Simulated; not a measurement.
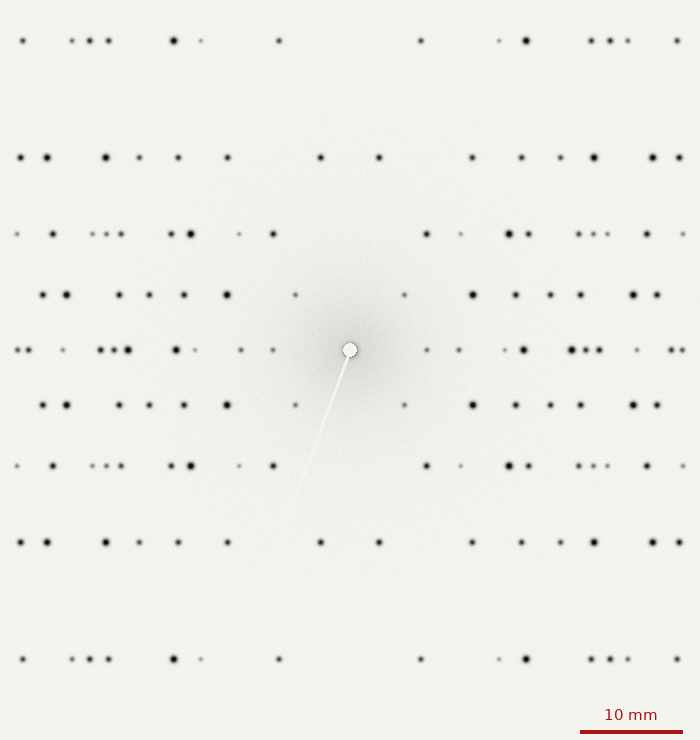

Simulated X-ray rotation photograph: Cu Kα radiation (λ = 1.5418 Å), cylindrical film of radius 30.0 mm unrolled, rotation axis vertical and normal to the beam, kinematic intensities without Lorentz or polarisation factors, the film spanning ±63° about the beam; spots down to d = 1.34 Å.

Question: What lattice repeat along the rotation axis do the layer lines give?

Answer: The first layer line lies 5.4 mm from the equator, so tan ν = 0.181, sin ν = 0.178 and the period is λ/sin ν = 8.65 Å. Further lines follow at 11.4, 19.0, 30.5 mm.

The crystal is Hg₃S₂Cl₂, space group I2_13 (No. 199), a = 8.654 Å. Structure: coordinates from a relaxation (final pressure about 5 GPa) with DFT, PAW plane waves, r2scan.

Question: About which axis was it rotated?

Answer: About [001] (or an equivalent direction), whose length in the conventional cell is 8.654 Å.

Timing: the run behind this (14 atoms in its input) took 4.4 min (wall time) on 2 threads of Arm Neoverse V1, with a peak memory of 1.5 GiB. The host was shared, so the time is rough. The program was a development build.
